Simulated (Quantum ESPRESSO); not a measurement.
Run report: TiNi, projected density-of-states run (part 2 of 3)

The same run, continued: TiNi (2 atoms in the cell); Kohn-Sham DFT of a periodic cell, PBEsol, DFT+U, GBRV 1.5 PBEsol, spin-polarised (Quantum ESPRESSO 7.5); cutoff 612.26 eV, 4×4×4 k-mesh, fermi-dirac of 0.05 eV, collinear spins. The structure derives from a Materials Project entry.

Geometry of the input (Å; fractional positions):
```
2.7358  0.0000  0.0000
0.0000  2.7358  0.0000
0.0000  0.0000  3.5814
Ni 0.0000  0.0000  0.0000
Ti 0.5000  0.5000  0.5000
```

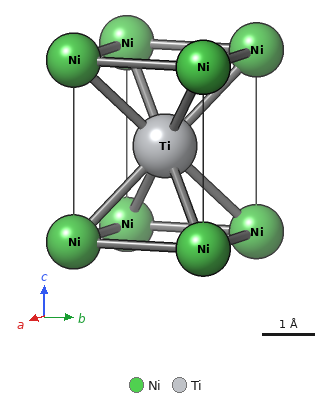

**Figure 1.** The structure (ball-and-stick view of the cell of the calculation, seen slightly off an axis).

**Log, continued**
```
     total energy              =    -462.09949758 Ry
     estimated scf accuracy    <       0.67056246 Ry

     total magnetization       =    -0.17 Bohr mag/cell
     absolute magnetization    =     0.55 Bohr mag/cell

     iteration # 11     ecut=    45.00 Ry     beta= 0.30
     Davidson diagonalization with overlap
     ethr =  1.71E-04,  avg # of iterations =  1.0

     negative rho (up, down):  5.615E-04 4.066E-04

     total energy              =    -462.10680038 Ry
     estimated scf accuracy    <       0.79663617 Ry

     total magnetization       =    -0.17 Bohr mag/cell
     absolute magnetization    =     0.54 Bohr mag/cell

     iteration # 12     ecut=    45.00 Ry     beta= 0.30
     Davidson diagonalization with overlap
     ethr =  1.71E-04,  avg # of iterations =  1.0

     negative rho (up, down):  5.570E-04 3.831E-04

     total energy              =    -462.01079611 Ry
     estimated scf accuracy    <       0.94969417 Ry

     total magnetization       =    -0.15 Bohr mag/cell
     absolute magnetization    =     0.53 Bohr mag/cell

     iteration # 13     ecut=    45.00 Ry     beta= 0.30
     Davidson diagonalization with overlap
     ethr =  1.71E-04,  avg # of iterations =  1.7

     negative rho (up, down):  5.604E-04 3.764E-04

     total energy              =    -462.06262385 Ry
     estimated scf accuracy    <       0.00219049 Ry

     total magnetization       =    -0.23 Bohr mag/cell
     absolute magnetization    =     0.51 Bohr mag/cell

     iteration # 14     ecut=    45.00 Ry     beta= 0.30
     Davidson diagonalization with overlap
     ethr =  7.30E-06,  avg # of iterations =  2.2

     negative rho (up, down):  5.560E-04 3.732E-04

     total energy              =    -462.05748951 Ry
     estimated scf accuracy    <       0.08133184 Ry

     total magnetization       =    -0.24 Bohr mag/cell
     absolute magnetization    =     0.45 Bohr mag/cell

     iteration # 15     ecut=    45.00 Ry     beta= 0.30
     Davidson diagonalization with overlap
     ethr =  7.30E-06,  avg # of iterations =  2.0

     negative rho (up, down):  5.563E-04 3.717E-04

     total energy              =    -462.06147726 Ry
     estimated scf accuracy    <       0.00061405 Ry

     total magnetization       =    -0.29 Bohr mag/cell
     absolute magnetization    =     0.53 Bohr mag/cell

     iteration # 16     ecut=    45.00 Ry     beta= 0.30
     Davidson diagonalization with overlap
     ethr =  2.05E-06,  avg # of iterations =  1.0

     negative rho (up, down):  5.561E-04 3.705E-04

     total energy              =    -462.06153661 Ry
     estimated scf accuracy    <       0.00069384 Ry

     total magnetization       =    -0.30 Bohr mag/cell
     absolute magnetization    =     0.53 Bohr mag/cell

     iteration # 17     ecut=    45.00 Ry     beta= 0.30
     Davidson diagonalization with overlap
     ethr =  2.05E-06,  avg # of iterations =  1.0

     negative rho (up, down):  5.669E-04 3.637E-04

     total energy              =    -462.06173856 Ry
     estimated scf accuracy    <       0.00075197 Ry

     total magnetization       =    -0.31 Bohr mag/cell
     absolute magnetization    =     0.54 Bohr mag/cell

     iteration # 18     ecut=    45.00 Ry     beta= 0.30
     Davidson diagonalization with overlap
     ethr =  2.05E-06,  avg # of iterations =  1.0

     negative rho (up, down):  5.420E-04 3.835E-04

     total energy              =    -462.06087802 Ry
     estimated scf accuracy    <       0.00125753 Ry

     total magnetization       =    -0.37 Bohr mag/cell
     absolute magnetization    =     0.56 Bohr mag/cell

     iteration # 19     ecut=    45.00 Ry     beta= 0.30
     Davidson diagonalization with overlap
     ethr =  2.05E-06,  avg # of iterations =  1.0

     negative rho (up, down):  5.214E-04 3.939E-04

     total energy              =    -462.06117048 Ry
     estimated scf accuracy    <       0.00112583 Ry

     total magnetization       =    -0.20 Bohr mag/cell
     absolute magnetization    =     0.49 Bohr mag/cell

     iteration # 20     ecut=    45.00 Ry     beta= 0.30
     Davidson diagonalization with overlap
     ethr =  2.05E-06,  avg # of iterations =  1.0

     negative rho (up, down):  4.925E-04 4.216E-04

     total energy              =    -462.06056733 Ry
     estimated scf accuracy    <       0.00082173 Ry

     total magnetization       =    -0.11 Bohr mag/cell
     absolute magnetization    =     0.45 Bohr mag/cell

     iteration # 21     ecut=    45.00 Ry     beta= 0.30
     Davidson diagonalization with overlap
     ethr =  2.05E-06,  avg # of iterations =  1.5

     negative rho (up, down):  4.984E-04 4.221E-04

     total energy              =    -462.06123704 Ry
     estimated scf accuracy    <       0.00048038 Ry

     total magnetization       =     0.11 Bohr mag/cell
     absolute magnetization    =     0.38 Bohr mag/cell

     iteration # 22     ecut=    45.00 Ry     beta= 0.30
     Davidson diagonalization with overlap
     ethr =  1.60E-06,  avg # of iterations =  1.0

     negative rho (up, down):  5.062E-04 4.180E-04

     total energy              =    -462.06113131 Ry
     estimated scf accuracy    <       0.00043992 Ry

     total magnetization       =     0.09 Bohr mag/cell
     absolute magnetization    =     0.42 Bohr mag/cell

     iteration # 23     ecut=    45.00 Ry     beta= 0.30
     Davidson diagonalization with overlap
     ethr =  1.47E-06,  avg # of iterations =  1.0

     negative rho (up, down):  5.123E-04 4.102E-04

     total energy              =    -462.06110217 Ry
     estimated scf accuracy    <       0.00020254 Ry

     total magnetization       =     0.06 Bohr mag/cell
     absolute magnetization    =     0.42 Bohr mag/cell

     iteration # 24     ecut=    45.00 Ry     beta= 0.30
     Davidson diagonalization with overlap
     ethr =  6.75E-07,  avg # of iterations =  1.0

     negative rho (up, down):  5.178E-04 4.050E-04

     total energy              =    -462.06100600 Ry
     estimated scf accuracy    <       0.00021392 Ry

     total magnetization       =    -0.01 Bohr mag/cell
     absolute magnetization    =     0.43 Bohr mag/cell

     iteration # 25     ecut=    45.00 Ry     beta= 0.30
     Davidson diagonalization with overlap
     ethr =  6.75E-07,  avg # of iterations =  1.0

     negative rho (up, down):  5.000E-04 4.219E-04

     total energy              =    -462.06031534 Ry
     estimated scf accuracy    <       0.00016903 Ry

     total magnetization       =    -0.08 Bohr mag/cell
     absolute magnetization    =     0.42 Bohr mag/cell

     iteration # 26     ecut=    45.00 Ry     beta= 0.30
     Davidson diagonalization with overlap
     ethr =  5.63E-07,  avg # of iterations =  1.9

     negative rho (up, down):  4.921E-04 4.279E-04

     total energy              =    -462.06066319 Ry
     estimated scf accuracy    <       0.00016722 Ry

     total magnetization       =    -0.04 Bohr mag/cell
     absolute magnetization    =     0.26 Bohr mag/cell

     iteration # 27     ecut=    45.00 Ry     beta= 0.30
     Davidson diagonalization with overlap
     ethr =  5.57E-07,  avg # of iterations =  1.0

     negative rho (up, down):  4.738E-04 4.472E-04

     total energy              =    -462.06024561 Ry
     estimated scf accuracy    <       0.00007413 Ry

     total magnetization       =    -0.03 Bohr mag/cell
     absolute magnetization    =     0.20 Bohr mag/cell

     iteration # 28     ecut=    45.00 Ry     beta= 0.30
     Davidson diagonalization with overlap
     ethr =  2.47E-07,  avg # of iterations =  2.0

     negative rho (up, down):  4.713E-04 4.523E-04

     total energy              =    -462.06059857 Ry
     estimated scf accuracy    <       0.00002094 Ry

     total magnetization       =    -0.07 Bohr mag/cell
     absolute magnetization    =     0.07 Bohr mag/cell

     iteration # 29     ecut=    45.00 Ry     beta= 0.30
     Davidson diagonalization with overlap
     ethr =  6.98E-08,  avg # of iterations =  2.0

     negative rho (up, down):  4.637E-04 4.590E-04

     total energy              =    -462.06055454 Ry
     estimated scf accuracy    <       0.00002249 Ry

     total magnetization       =     0.00 Bohr mag/cell
     absolute magnetization    =     0.08 Bohr mag/cell

     iteration # 30     ecut=    45.00 Ry     beta= 0.30
     Davidson diagonalization with overlap
     ethr =  6.98E-08,  avg # of iterations =  2.2

     negative rho (up, down):  4.606E-04 4.621E-04

     total energy              =    -462.06067555 Ry
     estimated scf accuracy    <       0.00004531 Ry

     total magnetization       =    -0.03 Bohr mag/cell
     absolute magnetization    =     0.03 Bohr mag/cell

     iteration # 31     ecut=    45.00 Ry     beta= 0.30
     Davidson diagonalization with overlap
     ethr =  6.98E-08,  avg # of iterations =  1.0

     negative rho (up, down):  4.600E-04 4.629E-04

     total energy              =    -462.06067437 Ry
     estimated scf accuracy    <       0.00003491 Ry

     total magnetization       =    -0.01 Bohr mag/cell
     absolute magnetization    =     0.01 Bohr mag/cell

     iteration # 32     ecut=    45.00 Ry     beta= 0.30
     Davidson diagonalization with overlap
     ethr =  6.98E-08,  avg # of iterations =  1.0

     negative rho (up, down):  4.646E-04 4.588E-04

     total energy              =    -462.06066203 Ry
     estimated scf accuracy    <       0.00001778 Ry

     total magnetization       =     0.00 Bohr mag/cell
     absolute magnetization    =     0.01 Bohr mag/cell

     iteration # 33     ecut=    45.00 Ry     beta= 0.30
     Davidson diagonalization with overlap
     ethr =  5.93E-08,  avg # of iterations =  1.5

     negative rho (up, down):  4.656E-04 4.579E-04

     total energy              =    -462.06068114 Ry
     estimated scf accuracy    <       0.00002908 Ry

     total magnetization       =    -0.02 Bohr mag/cell
     absolute magnetization    =     0.02 Bohr mag/cell

     iteration # 34     ecut=    45.00 Ry     beta= 0.30
     Davidson diagonalization with overlap
     ethr =  5.93E-08,  avg # of iterations =  1.2

     negative rho (up, down):  4.590E-04 4.647E-04

     total energy              =    -462.06063044 Ry
     estimated scf accuracy    <       0.00004221 Ry

     total magnetization       =    -0.03 Bohr mag/cell
     absolute magnetization    =     0.03 Bohr mag/cell

     iteration # 35     ecut=    45.00 Ry     beta= 0.30
     Davidson diagonalization with overlap
     ethr =  5.93E-08,  avg # of iterations =  2.0

     negative rho (up, down):  4.620E-04 4.616E-04

     total energy              =    -462.06067318 Ry
     estimated scf accuracy    <       0.00000047 Ry

     total magnetization       =     0.01 Bohr mag/cell
     absolute magnetization    =     0.01 Bohr mag/cell

     iteration # 36     ecut=    45.00 Ry     beta= 0.30
     Davidson diagonalization with overlap
     ethr =  1.57E-09,  avg # of iterations =  2.2

     negative rho (up, down):  4.615E-04 4.621E-04

     total energy              =    -462.06067995 Ry
     estimated scf accuracy    <       0.00000064 Ry

     total magnetization       =    -0.00 Bohr mag/cell
     absolute magnetization    =     0.00 Bohr mag/cell

     iteration # 37     ecut=    45.00 Ry     beta= 0.30
     Davidson diagonalization with overlap
     ethr =  1.57E-09,  avg # of iterations =  1.0

     negative rho (up, down):  4.620E-04 4.616E-04

     total energy              =    -462.06067982 Ry
     estimated scf accuracy    <       0.00000004 Ry

     total magnetization       =    -0.00 Bohr mag/cell
     absolute magnetization    =     0.00 Bohr mag/cell

     iteration # 38     ecut=    45.00 Ry     beta= 0.30
     Davidson diagonalization with overlap
     ethr =  1.37E-10,  avg # of iterations =  2.0

     negative rho (up, down):  4.618E-04 4.617E-04

     total energy              =    -462.06068008 Ry
     estimated scf accuracy    <       0.00000003 Ry

     total magnetization       =    -0.00 Bohr mag/cell
     absolute magnetization    =     0.00 Bohr mag/cell

     iteration # 39     ecut=    45.00 Ry     beta= 0.30
     Davidson diagonalization with overlap
     ethr =  1.06E-10,  avg # of iterations =  1.6

     negative rho (up, down):  4.617E-04 4.618E-04

     total energy              =    -462.06068012 Ry
     estimated scf accuracy    <          3.6E-09 Ry

     total magnetization       =    -0.00 Bohr mag/cell
     absolute magnetization    =     0.00 Bohr mag/cell

     iteration # 40     ecut=    45.00 Ry     beta= 0.30
     Davidson diagonalization with overlap
     ethr =  1.20E-11,  avg # of iterations =  1.7

     negative rho (up, down):  4.617E-04 4.618E-04

     total energy              =    -462.06068012 Ry
     estimated scf accuracy    <          1.4E-09 Ry

     total magnetization       =    -0.00 Bohr mag/cell
     absolute magnetization    =     0.00 Bohr mag/cell

     iteration # 41     ecut=    45.00 Ry     beta= 0.30
     Davidson diagonalization with overlap
     ethr =  4.52E-12,  avg # of iterations =  1.0

     negative rho (up, down):  4.618E-04 4.618E-04

     total energy              =    -462.06068013 Ry
     estimated scf accuracy    <          4.5E-10 Ry

     total magnetization       =     0.00 Bohr mag/cell
     absolute magnetization    =     0.00 Bohr mag/cell

     iteration # 42     ecut=    45.00 Ry     beta= 0.30
     Davidson diagonalization with overlap
     ethr =  1.51E-12,  avg # of iterations =  1.9

     negative rho (up, down):  4.618E-04 4.618E-04

     Magnetic moment per site  (integrated on atomic sphere of radius R)
     atom   1 (R=0.257)  charge= 17.1019  magn= -0.0000
     atom   2 (R=0.257)  charge= 10.0691  magn=  0.0000

     End of self-consistent calculation

     =================== HUBBARD OCCUPATIONS ===================
     ------------------------ ATOM    1 ------------------------
     Tr[ns(  1)] (up, down, total) =   4.35110  4.35111  8.70221
     Atomic magnetic moment for atom   1 =  -0.00001
     SPIN  1
     eigenvalues:
       0.812  0.866  0.877  0.877  0.919
     eigenvectors (columns):
      -0.000 -1.000  0.000 -0.000  0.000
      -0.000 -0.000 -0.725  0.689  0.000
      -0.000 -0.000 -0.689 -0.725  0.000
       1.000 -0.000 -0.000  0.000 -0.000
       0.000  0.000  0.000  0.000  1.000
     occupation matrix ns (before diag.):
       0.866 -0.000 -0.000  0.000  0.000
      -0.000  0.877 -0.000  0.000  0.000
      -0.000 -0.000  0.877  0.000  0.000
       0.000  0.000  0.000  0.812 -0.000
       0.000  0.000  0.000 -0.000  0.919
     SPIN  2
     eigenvalues:
       0.812  0.866  0.877  0.877  0.919
     eigenvectors (columns):
      -0.000 -1.000  0.000 -0.000  0.000
      -0.000 -0.000 -0.508  0.861  0.000
      -0.000 -0.000 -0.861 -0.508  0.000
       1.000 -0.000 -0.000  0.000 -0.000
       0.000  0.000  0.000  0.000  1.000
     occupation matrix ns (before diag.):
       0.866 -0.000 -0.000  0.000  0.000
      -0.000  0.877 -0.000  0.000  0.000
      -0.000 -0.000  0.877  0.000  0.000
       0.000  0.000  0.000  0.812 -0.000
       0.000  0.000  0.000 -0.000  0.919
     ------------------------ ATOM    2 ------------------------
     Tr[ns(  2)] (up, down, total) =   1.14628  1.14627  2.29255
     Atomic magnetic moment for atom   2 =   0.00001
     SPIN  1
     eigenvalues:
       0.148  0.201  0.253  0.272  0.272
     eigenvectors (columns):
       1.000  0.000  0.000  0.000  0.000
       0.000 -0.000 -0.000 -0.631 -0.776
      -0.000 -0.000 -0.000 -0.776  0.631
      -0.000  1.000 -0.000 -0.000 -0.000
      -0.000  0.000  1.000 -0.000  0.000
     occupation matrix ns (before diag.):
       0.148 -0.000  0.000  0.000  0.000
      -0.000  0.272 -0.000  0.000  0.000
       0.000 -0.000  0.272  0.000  0.000
       0.000  0.000  0.000  0.201 -0.000
       0.000  0.000  0.000 -0.000  0.253
     SPIN  2
     eigenvalues:
       0.148  0.201  0.253  0.272  0.272
     eigenvectors (columns):
       1.000  0.000  0.000  0.000  0.000
       0.000 -0.000 -0.000 -0.715 -0.699
      -0.000 -0.000 -0.000 -0.699  0.715
      -0.000  1.000 -0.000 -0.000 -0.000
      -0.000  0.000  1.000 -0.000  0.000
     occupation matrix ns (before diag.):
       0.148 -0.000  0.000  0.000  0.000
      -0.000  0.272 -0.000  0.000  0.000
       0.000 -0.000  0.272  0.000  0.000
       0.000  0.000  0.000  0.201 -0.000
       0.000  0.000  0.000 -0.000  0.253

     Number of occupied Hubbard levels =   10.9948

 ------ SPIN UP ------------

          k = 0.0000 0.0000 0.0000 (   927 PWs)   bands (ev):

   -86.4292 -47.0267 -46.9437 -46.9437 -41.2460 -17.5159 -17.2710 -17.2710
     8.3121  12.0306  12.5522  13.9906  13.9906  14.5690  15.7477  16.7920
    18.8734  18.8734  19.2648  19.7642  27.6543  28.0171  28.0171  33.6438
    34.8280

          k = 0.0000 0.0000 0.2955 (   926 PWs)   bands (ev):

   -86.4293 -47.0282 -46.9436 -46.9436 -41.2430 -17.5460 -17.2708 -17.2708
     9.1381  12.1531  12.7889  14.0892  14.0892  14.5974  15.4157  15.6900
    18.3659  18.3659  18.5150  19.2180  29.5007  29.5007  30.4628  32.5795
    35.8224

          k = 0.0000 0.0000-0.5910 (   942 PWs)   bands (ev):

   -86.4295 -47.0296 -46.9435 -46.9435 -41.2399 -17.5759 -17.2706 -17.2706
    10.8618  11.5272  13.1013  14.2035  14.2035  14.2236  14.6263  15.0089
    17.8982  17.8982  17.9785  19.1708  32.0239  32.4825  32.4825  32.7190
    33.4304

          k = 0.0000 0.3869 0.0000 (   925 PWs)   bands (ev):

   -86.4279 -47.0245 -46.9648 -46.9420 -41.2035 -17.5889 -17.4827 -17.2438
     9.6888  12.6387  12.9848  13.6507  14.1658  14.3015  15.9694  16.3616
    17.0428  18.2774  18.7387  23.1654  23.4701  27.5160  30.3482  33.4746
    33.5871

          k = 0.0000 0.3869 0.2955 (   925 PWs)   bands (ev):

   -86.4276 -47.0257 -46.9646 -46.9420 -41.2018 -17.5857 -17.5072 -17.2428
    10.3376  12.6824  13.1912  13.6650  14.0542  14.2986  15.4265  16.1171
    17.1266  18.2652  18.7774  20.6218  24.4694  29.8396  31.2851  31.3603
    34.5834

          k = 0.0000 0.3869-0.5910 (   934 PWs)   bands (ev):

   -86.4273 -47.0269 -46.9643 -46.9419 -41.2002 -17.5822 -17.5320 -17.2419
    11.5058  12.1714  13.4902  14.0576  14.0715  14.1529  14.3254  16.0455
    17.6737  18.4355  18.5450  18.6475  26.1174  27.7400  32.8737  33.2822
    34.8224

          k = 0.0000-0.7737 0.0000 (   904 PWs)   bands (ev):

   -86.4265 -47.0224 -46.9859 -46.9403 -41.1599 -17.8980 -17.4494 -17.2165
    12.2603  12.9009  13.3159  13.3382  14.0492  14.3553  15.2567  15.7837
    16.4140  17.4903  18.5889  21.2196  27.3662  28.2722  28.6572  31.3639
    34.3417

          k = 0.0000-0.7737 0.2955 (   926 PWs)   bands (ev):

   -86.4258 -47.0233 -46.9855 -46.9403 -41.1596 -17.8915 -17.4687 -17.2148
    11.9856  12.3908  13.5613  13.9053  14.1166  14.5184  15.5178  16.0774
    16.5033  17.8770  18.7452  20.5757  24.5311  25.5625  32.3287  34.0238
    34.7025

          k = 0.0000-0.7737-0.5910 (   916 PWs)   bands (ev):

   -86.4252 -47.0242 -46.9851 -46.9404 -41.1592 -17.8852 -17.4880 -17.2131
    11.6987  12.1534  13.7708  13.9163  13.9830  15.7561  16.0330  16.2413
    16.4137  18.2317  18.8913  19.2280  23.2892  24.3862  33.3749  33.5274
    34.4026

          k = 0.3869 0.3869 0.0000 (   932 PWs)   bands (ev):
```

Timing: the Quantum ESPRESSO run behind this (2 atoms in its input) needed 91 s of wall time on 2 MPI ranks of Intel Xeon at 2.5 GHz (Skylake/Cascade Lake). The host was shared with other jobs.
